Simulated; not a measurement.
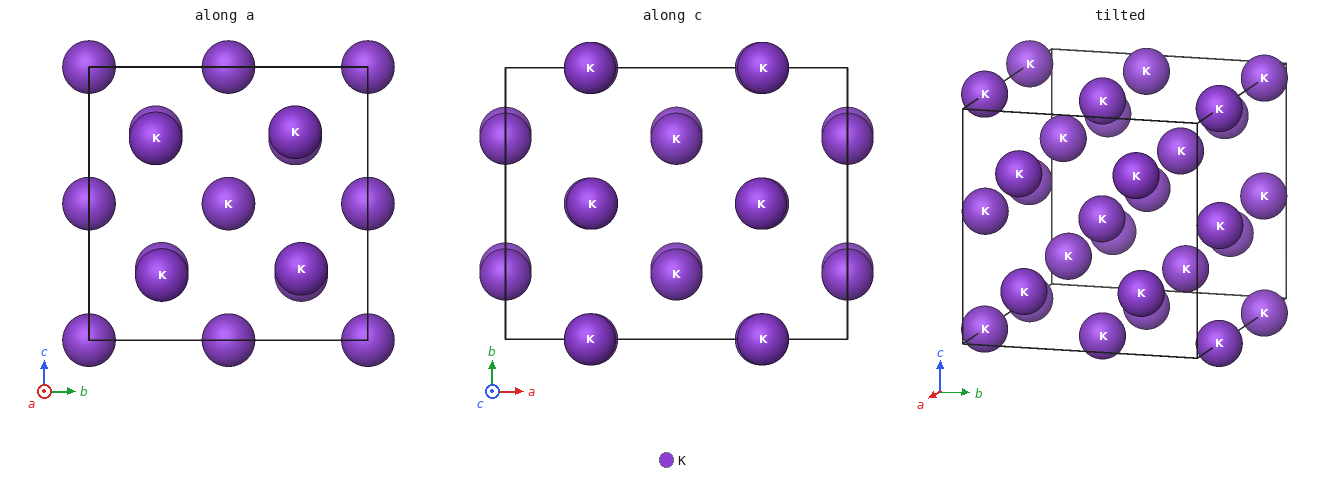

Spheres-only drawing of the structure, looking along the a axis, along the c axis and slightly off an axis. The parallelepiped is the conventional unit cell.

Cell dimensions are a = 12.57 Å, b = 9.97 Å, c = 9.77 Å, α = 90.00°, β = 90.00°, γ = 90.00°.

Question: How many atoms does the box hold, once sharing is allowed for?

Answer: 16 (potassium), counting shared atoms by their share.

Question: Identify the Bravais lattice.

Answer: Base-centred orthorhombic.

Question: Space group?

Answer: Cmce (No. 64), with K on 8d and K on 8f.

The cell started as a structure listed in the Materials Project. Earlier steps of the study may have refined or changed the cell and positions. A calculation with the program used it as input.

Timing: the PBE single point behind this (8 atoms in its input) took 21 s on 2 threads (processor not recorded). The program was a development build.
